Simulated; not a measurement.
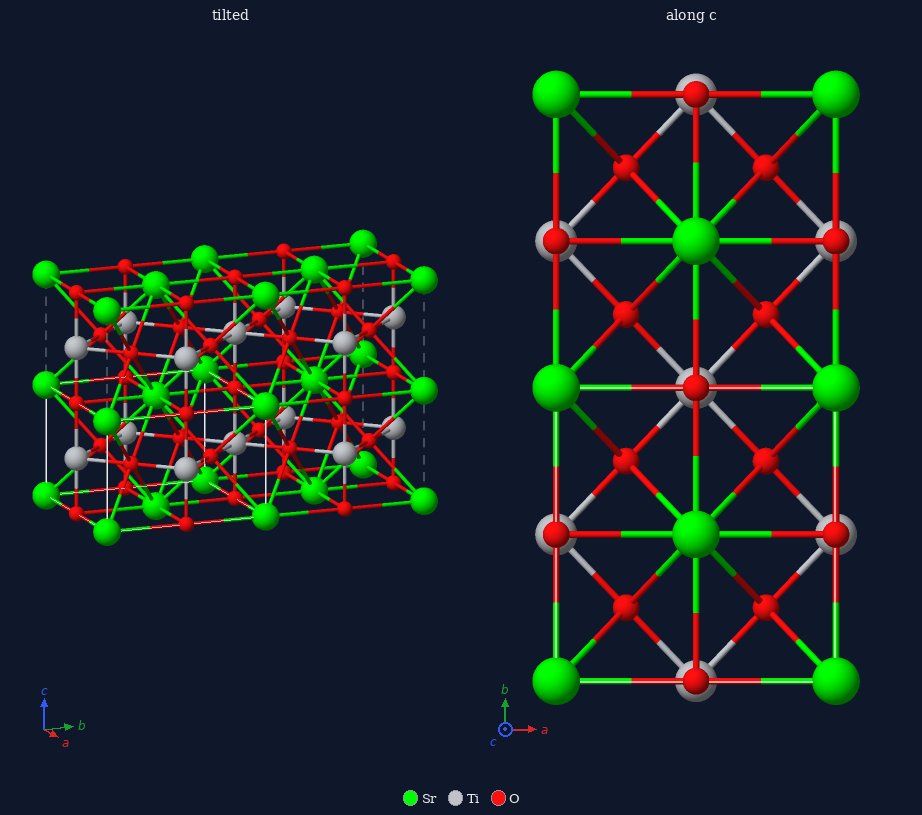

A ball-and-stick rendering, viewed slightly off an axis and along the c axis. The solid frame is a single conventional unit cell within a 1×2×2 block. Cell: a = 5.533 Å, b = 5.802 Å, c = 3.868 Å, α = 90.00°, β = 90.00°, γ = 90.00°.

The stoichiometry is SrTiO$_{3}$. It is base-centred orthorhombic, space group Cmmm (No. 65). Content of the cell: 2 Sr, 2 Ti, 6 O (Z = 2). Sr is coordinated by twelve O in a cuboctahedral arrangement at about 2.8 to 2.9 Å. The neighbours of Ti are six O in an octahedral arrangement at about 1.9 to 2.0 Å. O is coordinated by four Sr and two Ti in a distorted octahedral arrangement (about 2.8 to 2.9 Å to Sr, 1.9 to 2.0 Å to Ti). The bonds build a three-dimensional framework.

The model was built from a structure based on an entry of the Crystallography Open Database. The cell was then strained or its atoms displaced on purpose. A calculation with the program used it as input.

The PBE single point behind this (10 atoms in its input) needed 8.3 s of wall time on 8 threads of Intel Xeon 6975P-C (Granite Rapids), with a peak memory of 0.87 GiB. The host was shared, so the time is rough. The program was a development build.
